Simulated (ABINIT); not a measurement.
Run report: ZrH₂, optical-spectrum calculation (part 1 of 2)

The run: optical-spectrum calculation of ZrH₂ (Fm-3m, 3 atoms in the cell). Method and program: Kohn-Sham DFT of a periodic cell, LDA, PseudoDojo NC SR LDA v0.4.1 standard, no spin polarisation (ABINIT 10.8.3).

The structure derives from a Materials Project entry.

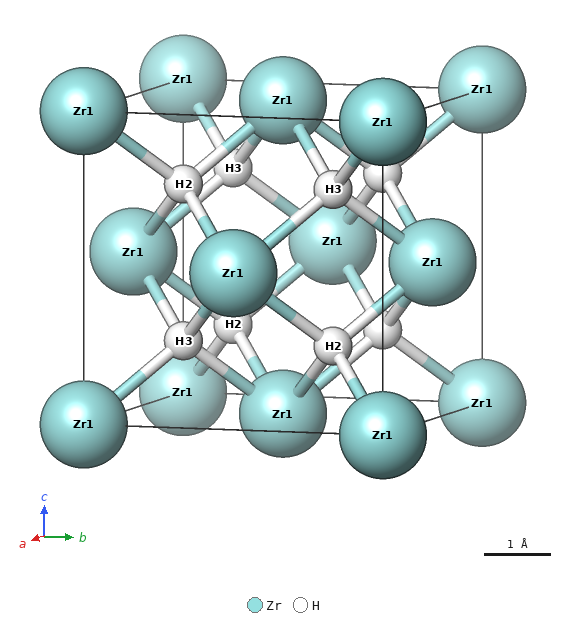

Fig. 1: The structure as given in the input (ball-and-stick view of the cell 4 times as large as that of the calculation, set on its symmetry axes, seen slightly off an axis; atoms are numbered from 1 in the order of the input). An atom can appear more than once, as a periodic image. Near neighbours in the periodic cell (some may lie outside the picture): Zr has 8 H at 2.09 Å; H has 4 Zr at 2.09 Å.

Input:
```
ndtset 3

pp_dirpath "./"
pseudos "Zr.upf, H.upf"

acell 3*1.0 Angstrom
rprim
     0.0000000000     2.4092250000     2.4092250000
     2.4092250000     0.0000000000     2.4092250000
     2.4092250000     2.4092250000     0.0000000000
ntypat 2
znucl 40 1
natom 3
typat 1 2 2
xred
            0.0            0.0            0.0
            1/4            1/4            1/4
            3/4            3/4            3/4

ecut 28.0

ngkpt 6 6 6
nshiftk 4
shiftk
     0.5000000000     0.5000000000     0.5000000000
     0.5000000000     0.0000000000     0.0000000000
     0.0000000000     0.5000000000     0.0000000000
     0.0000000000     0.0000000000     0.5000000000
istwfk *1

ixc 7

occopt 3
tsmear 0.05 eV

nstep 80

iomode 3
prteig 0
prtebands 0

nband1 11
tolvrs1 1.0e-12
prtden1 1
prtwf1 0
kptopt1 1

iscf2 -3
getden2 1
nband2 23
nbdbuf2 4
tolwfr2 1.0e-12
nstep2 120
prtden2 0
kptopt2 1

optdriver3 8
wfk_task3 "wfk_optics_fullbz"
getwfk3 2
nband3 19
kptopt3 1
prtevk3 1
inclvkb3 2
```

File optic.abi:
```
&FILES
 ddkfile_1 = 'runo_DS3_1_EVK.nc',
 ddkfile_2 = 'runo_DS3_2_EVK.nc',
 ddkfile_3 = 'runo_DS3_3_EVK.nc',
 wfkfile = 'runo_DS3_WFK.nc'
/
&PARAMETERS
 broadening = 0.007350,
 domega = 0.002,
 maxomega = 0.8,
 scissor = 0.000000,
 tolerance = 0.002
/
&COMPUTATIONS
 num_lin_comp = 1,
 lin_comp = 11,
 num_nonlin_comp = 0
/
```

Launch command:
```bash
abinit run.abi > log 2>&1
optic optic.abi > optic.log 2>&1
```

The program's output:
```
.Version 10.8.3 of ABINIT
 DATASET    1 : space group Fm -3 m (#225); Bravais cF (face-center cubic)
================================================================================
 Values of the parameters that define the memory need for DATASET  1.
     intxc =       0    ionmov =       0      iscf =       7    lmnmax =       6
     lnmax =       6     mgfft =      32  mpssoang =       3    mqgrid =    3001
     natom =       3  nloc_mem =       1    nspden =       1   nspinor =       1
    nsppol =       1      nsym =      48    n1xccc =    2501    ntypat =       2
    occopt =       3   xclevel =       1
       mpw =        1345          nfft =       32768          nkpt =          28
================================================================================
================================================================================

 DATASET    2 : space group Fm -3 m (#225); Bravais cF (face-center cubic)
================================================================================
 Values of the parameters that define the memory need for DATASET  2.
     intxc =       0    ionmov =       0      iscf =      -3    lmnmax =       6
     lnmax =       6     mgfft =      32  mpssoang =       3    mqgrid =    3001
     natom =       3  nloc_mem =       1    nspden =       1   nspinor =       1
    nsppol =       1      nsym =      48    n1xccc =    2501    ntypat =       2
    occopt =       3   xclevel =       1
       mpw =        1345          nfft =       32768          nkpt =          28
================================================================================
================================================================================

 DATASET    3 : space group Fm -3 m (#225); Bravais cF (face-center cubic)
================================================================================
 Values of the parameters that define the memory need for DATASET  3.
     intxc =       0    ionmov =       0      iscf =       7    lmnmax =       6
     lnmax =       6     mgfft =      32  mpssoang =       3    mqgrid =    3001
     natom =       3  nloc_mem =       1    nspden =       1   nspinor =       1
    nsppol =       1      nsym =      48    n1xccc =    2501    ntypat =       2
    occopt =       3   xclevel =       1
       mpw =        1345          nfft =       32768          nkpt =          28
================================================================================
================================================================================

--------------------------------------------------------------------------------
------------- Echo of variables that govern the present computation ------------
--------------------------------------------------------------------------------
 -outvars: echo values of preprocessed input variables --------
            acell      1.8897261259E+00  1.8897261259E+00  1.8897261259E+00 Bohr
              amu      9.12240000E+01  1.00794000E+00
             ecut      2.80000000E+01 Hartree
           getden1          0
           getden2          1
           getden3          0
           getwfk1          0
           getwfk2          0
           getwfk3          2
             iscf1          7
             iscf2         -3
             iscf3          7
              ixc           7
           jdtset        1    2    3
         kptrlatt        6   -6    6     -6    6    6     -6   -6    6
          kptrlen      5.46333051E+01
            natom           3
            nband1         11
            nband2         23
            nband3         19
           nbdbuf1          0
           nbdbuf2          4
           nbdbuf3          0
           ndtset           3
            ngfft          32      32      32
             nkpt          28
            nstep1         80
            nstep2        120
            nstep3         80
             nsym          48
           ntypat           2
           occopt           3
        optdriver1          0
        optdriver2          0
        optdriver3          8
           prtden1          1
           prtden2          0
           prtden3          1
        prtebands           0
           prteig           0
           prtevk1          0
           prtevk2          0
           prtevk3          1
            prtwf1          0
            prtwf2          1
            prtwf3          1
            rprim      0.0000000000E+00  2.4092250000E+00  2.4092250000E+00
                       2.4092250000E+00  0.0000000000E+00  2.4092250000E+00
                       2.4092250000E+00  2.4092250000E+00  0.0000000000E+00
           shiftk      5.00000000E-01  5.00000000E-01  5.00000000E-01
          spgroup         225
           tolvrs1     1.00000000E-12
           tolvrs2     0.00000000E+00
           tolvrs3     0.00000000E+00
           tolwfr1     0.00000000E+00
           tolwfr2     1.00000000E-12
           tolwfr3     0.00000000E+00
           tsmear      1.83746611E-03 Hartree
            typat      1  2  2
         wfk_task1          0
         wfk_task2          0
         wfk_task3          7
           xangst      0.0000000000E+00  0.0000000000E+00  0.0000000000E+00
                       1.2046125000E+00  1.2046125000E+00  1.2046125000E+00
                       3.6138375000E+00  3.6138375000E+00  3.6138375000E+00
            xcart      0.0000000000E+00  0.0000000000E+00  0.0000000000E+00
                       2.2763877128E+00  2.2763877128E+00  2.2763877128E+00
                       6.8291631385E+00  6.8291631385E+00  6.8291631385E+00
             xred      0.0000000000E+00  0.0000000000E+00  0.0000000000E+00
                       2.5000000000E-01  2.5000000000E-01  2.5000000000E-01
                       7.5000000000E-01  7.5000000000E-01  7.5000000000E-01
            znucl       40.00000    1.00000

================================================================================

 chkinp: Checking input parameters for consistency, jdtset=   1.

 chkinp: Checking input parameters for consistency, jdtset=   2.

 chkinp: Checking input parameters for consistency, jdtset=   3.

================================================================================
== DATASET  1 ==================================================================

--- !DatasetInfo
iteration_state: {dtset: 1, }
dimensions: {natom: 3, nkpt: 28, mband: 11, nsppol: 1, nspinor: 1, nspden: 1, mpw: 1345, }
cutoff_energies: {ecut:  28.0, pawecutdg:  -1.0, }
electrons: {nelect:   1.40000000E+01, charge:   0.00000000E+00, occopt:   3.00000000E+00, tsmear:   1.83746611E-03, }
meta: {optdriver: 0, ionmov: 0, optcell: 0, iscf: 7, paral_kgb: 0, }
...

 Exchange-correlation functional for the present dataset will be:
  LDA: Perdew-Wang 92 LSD fit to Ceperley-Alder data - ixc=7
  J.P.Perdew and Y.Wang, PRB 45, 13244 (1992)

 Real(R)+Recip(G) space primitive vectors, cartesian coordinates (Bohr,Bohr^-1):
 R(1)=  0.0000000  4.5527754  4.5527754  G(1)= -0.1098231  0.1098231  0.1098231
 R(2)=  4.5527754  0.0000000  4.5527754  G(2)=  0.1098231 -0.1098231  0.1098231
 R(3)=  4.5527754  4.5527754  0.0000000  G(3)=  0.1098231  0.1098231 -0.1098231
 Unit cell volume ucvol=  1.8873771E+02 bohr^3
 Angles (23,13,12)=  6.00000000E+01  6.00000000E+01  6.00000000E+01 degrees

 getcut: wavevector=  0.0000  0.0000  0.0000  ngfft=  32  32  32
         ecut(hartree)=     28.000   => boxcut(ratio)=   2.08648

--- Pseudopotential description ------------------------------------------------
- pspini: atom type   1  psp file is ./Zr.upf
  40.00000  12.00000  180309                  znucl, zion, pspdat
12 -1012 2 -1 1584                            pspcod,pspxc,lmax,lloc,mmax
     nproj     2     2     2

- pspini: atom type   2  psp file is ./H.upf
   1.00000   1.00000  180309                  znucl, zion, pspdat
12 -1012 1 -1 1180                            pspcod,pspxc,lmax,lloc,mmax
     nproj     2     1     0

   2.74175321E+02                                ecore*ucvol(ha*bohr**3)
--------------------------------------------------------------------------------

================================================================================

--- !BeginCycle
iteration_state: {dtset: 1, }
solver: {iscf: 7, nstep: 80, nline: 4, wfoptalg: 0, }
tolerances: {tolvrs: 1.00E-12, }
...

     iter   Etot(hartree)      deltaE(h)  residm     vres2
 ETOT  1  -51.872611517481    -5.187E+01 1.176E-01 7.753E+01
 ETOT  2  -51.902002350349    -2.939E-02 1.175E-02 8.863E+00
 ETOT  3  -51.904110674110    -2.108E-03 2.340E-03 1.178E-02
 ETOT  4  -51.904114402929    -3.729E-06 7.033E-04 6.595E-04
 ETOT  5  -51.904114485558    -8.263E-08 1.550E-04 1.785E-06
 ETOT  6  -51.904114485859    -3.014E-10 7.224E-05 2.033E-08
 ETOT  7  -51.904114485863    -3.368E-12 1.580E-05 3.633E-11
 ETOT  8  -51.904114485864    -1.378E-12 7.005E-06 2.435E-14

 At SCF step    8       vres2   =  2.44E-14 < tolvrs=  1.00E-12 =>converged.

 Cartesian components of stress tensor (hartree/bohr^3)
  sigma(1 1)=  2.63558655E-04  sigma(3 2)=  0.00000000E+00
  sigma(2 2)=  2.63558655E-04  sigma(3 1)=  0.00000000E+00
  sigma(3 3)=  2.63558655E-04  sigma(2 1)=  0.00000000E+00

--- !ResultsGS
iteration_state: {dtset: 1, }
comment   : Summary of ground state results
lattice_vectors:
- [  0.0000000,   4.5527754,   4.5527754, ]
- [  4.5527754,   0.0000000,   4.5527754, ]
- [  4.5527754,   4.5527754,   0.0000000, ]
lattice_lengths: [   6.43860,    6.43860,    6.43860, ]
lattice_angles: [ 60.000,  60.000,  60.000, ] # degrees, (23, 13, 12)
lattice_volume:   1.8873771E+02
convergence: {deltae: -1.378E-12, res2:  2.435E-14, residm:  7.005E-06, diffor: null, }
etotal    :  -5.19041145E+01
entropy   :   0.00000000E+00
fermie    :   3.56580408E-01
cartesian_stress_tensor: # hartree/bohr^3
- [  2.63558655E-04,   0.00000000E+00,   0.00000000E+00, ]
- [  0.00000000E+00,   2.63558655E-04,   0.00000000E+00, ]
- [  0.00000000E+00,   0.00000000E+00,   2.63558655E-04, ]
pressure_GPa:  -7.7542E+00
xred      :
- [  0.0000E+00,   0.0000E+00,   0.0000E+00, Zr]
- [  2.5000E-01,   2.5000E-01,   2.5000E-01,  H]
- [  7.5000E-01,   7.5000E-01,   7.5000E-01,  H]
cartesian_forces: # hartree/bohr
- [ -0.00000000E+00,  -0.00000000E+00,  -0.00000000E+00, ]
- [ -0.00000000E+00,  -0.00000000E+00,  -0.00000000E+00, ]
- [ -0.00000000E+00,  -0.00000000E+00,  -0.00000000E+00, ]
force_length_stats: {min:   0.00000000E+00, max:   0.00000000E+00, mean:   0.00000000E+00, }
...

 Integrated electronic density in atomic spheres:
```

The ABINIT run behind this (3 atoms in its input) took 47 s (wall time) on one thread of Arm Neoverse V1. The host was shared with other jobs, which can slow a run.
